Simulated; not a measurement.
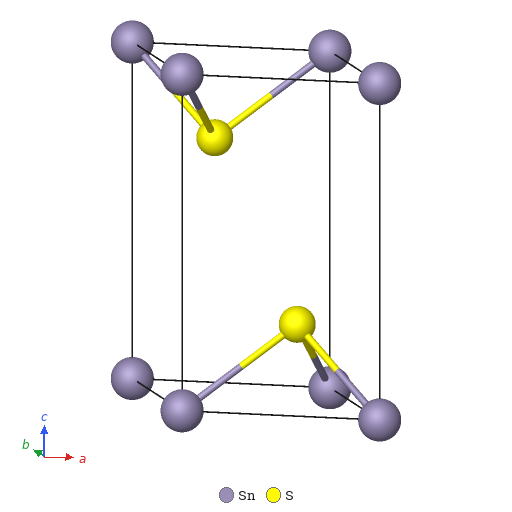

System: a slab cut from SnS₂ (slab content Sn₄S₈), space group P-3m1 (No. 164). The picture shows the bulk cell.

Starting cell:
```
CELL_PARAMETERS angstrom
3.65143 0.00000 0.00000
-1.82571 3.16223 0.00000
0.00000 0.00000 6.05869
ATOMIC_POSITIONS crystal
Sn 0.00000 0.00000 0.00000
S 0.66667 0.33333 0.24324
S 0.33333 0.66667 0.75676
```

Input of one of the runs behind the figure:
```
crystal:
  lattice:
    - [3.6514261017, 0.0, 0.0]
    - [0.0, 6.0586937191, 0.0]
    - [0.0, 0.0, 26.5948351352]
  atoms:
    - { symbol: Sn, position: [0.5, 0.0, 0.2820096444] }
    - { symbol: S, position: [0.0, 0.2432383483, 0.3216442545] }
    - { symbol: S, position: [0.5, 0.7567616517, 0.3612788646] }
    - { symbol: Sn, position: [0.0, 0.0, 0.4009134747] }
    - { symbol: S, position: [0.5, 0.2432383483, 0.4405480848] }
    - { symbol: S, position: [0.0, 0.7567616517, 0.4801826949] }
    - { symbol: Sn, position: [0.5, 0.0, 0.5198173051] }
    - { symbol: S, position: [0.0, 0.2432383483, 0.5594519152] }
    - { symbol: S, position: [0.5, 0.7567616517, 0.5990865253] }
    - { symbol: Sn, position: [0.0, 0.0, 0.6387211354] }
    - { symbol: S, position: [0.5, 0.2432383483, 0.6783557455] }
    - { symbol: S, position: [0.0, 0.7567616517, 0.7179903556] }
basis:
  ecutwfc: 420
kpoints:
  mp_grid: { grid: [7, 5, 1] }
hamiltonian:
  xc: pbesol
scf:
  occupations: { method: gaussian, width: 0.05 }
output:
  forces: true
  eigenvalues: true
relax:
  adjacent_minimum: "off"
  f_tol: 0.02
  max_steps: 60
efield:
  axis: 3
  dipole_correction: true
```

Computed with an electronic-structure code: spacing and rumpling of the atomic planes of a slab cut from the relaxed bulk cell along the Miller plane (conventional indices), bottom to top, after all atoms relax, plane waves with PAW datasets, Γ-centred k mesh. Level: PBEsol, no spin polarisation.

```tsv
setting	value
space group in which the indices count	164
Miller index h	1
Miller index k	0
Miller index l	0
top plane	S
bottom plane	Sn
planes	12
surface cell	(1, 1)
slab thickness as cut	11.59 Å
vacuum	15 Å
surface area	22.12 Å²
surface a	3.651 Å
surface b	6.059 Å
surface angle	90 °
slab atoms	12
wave cutoff	420 eV
k mesh	7×5×1
occupations	Gaussian
smearing width	0.05 eV
boundary	dipole corrected
```

Describe the result: the spacing change of each pair of planes. The cases: 1–2; 2–3; 3–4; 4–5; 5–6; 6–7; 7–8; 8–9; 9–10; 10–11; 11–12.

The least value, −0.083 Å, is that of 9–10, and the largest, 0.305 Å, that of 10–11. In rising order: 9–10 (−0.083), 7–8 (−0.072), 3–4 (−0.045), 4–5 (−0.039), 1–2 (−0.038), 6–7 (−0.034), 11–12 (0.021), 5–6 (0.066), 2–3 (0.121), 8–9 (0.138), 10–11 (0.305), in Å. The spacing to next, in Å, is 1.016 for 1–2, 1.175 for 2–3, 1.009 for 3–4, 1.015 for 4–5, 1.120 for 5–6, 1.020 for 6–7, 0.982 for 7–8, 1.193 for 8–9, 0.971 for 9–10, 1.359 for 10–11 and 1.075 for 11–12. The content of the two planes is Sn and S for 1–2, S and S for 2–3, S and Sn for 3–4, Sn and S for 4–5, S and S for 5–6, S and Sn for 6–7, Sn and S for 7–8, S and S for 8–9, S and Sn for 9–10, Sn and S for 10–11 and S and S for 11–12.

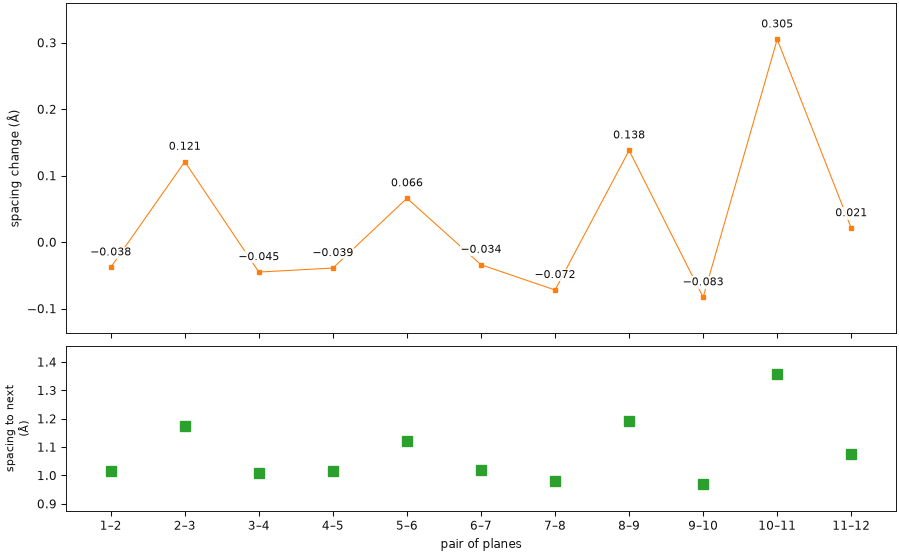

Note: a crossing between the sampled k points may be missed; odd k mesh can miss points on the zone edge; polar or open-shell cut of an insulator, not reconstructed.

Wall time of the runs: PBEsol cell relaxation (3 atoms), 3.9 s on 4 threads; PBEsol single point (2 runs, 3 to 12 atoms), 15 to 75 s each on one thread; PBEsol relaxation (12 atoms), 14 min on one thread. They ran on AMD EPYC 7R13 (Zen 3) or Intel Xeon Platinum 8259CL (Skylake/Cascade Lake), where recorded. Each time covers all that its run computed. Some hosts were shared, so the times are rough. The program was a development build.
